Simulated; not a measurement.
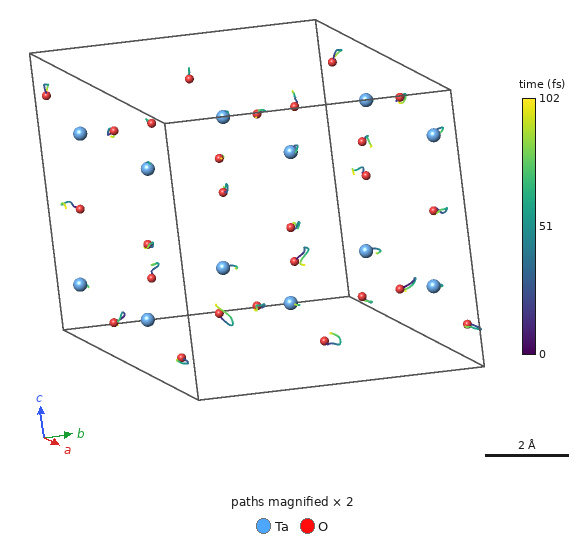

Molecular dynamics of a 28-atom cell of Ta$_{2}$O$_{5}$ (built on the database structure type), of which 102 fs are on record. Lines trace each atom's path, coloured by time; spheres stand at the starting positions. The excursions are magnified 2 times. Seen slightly off an axis in the simulation cell.

These are results of DFT, PBE, plane waves, PAW, not measurements. Set-up: plane-wave cutoff 420 eV; k-point mesh 2 × 2 × 2; Fermi-Dirac smearing 0.02 eV; Langevin thermostat and barostat (NPT); set temperature 200 K; time step 3 fs.

**How do the atoms move?**

In the second half of the run the atoms are, in the root-mean-square, this far from where they began (common drift taken out): O 0.12 Å, Ta 0.08 Å. The run lasts only 102 fs, too short to tell vibration from diffusion. The mean temperature in the second half is 146 K (standard deviation 13 K). The potential energy in the second half lies on average 14.0 meV per atom above the first frame. The mean pressure there is −0.7 GPa. The volume ends +1.1 % from the start. The run was cut off by its time limit after 34 steps.

The run took 7.6 min on 4 threads of Arm Neoverse N1 (shared host), peak memory 1.7 GiB.
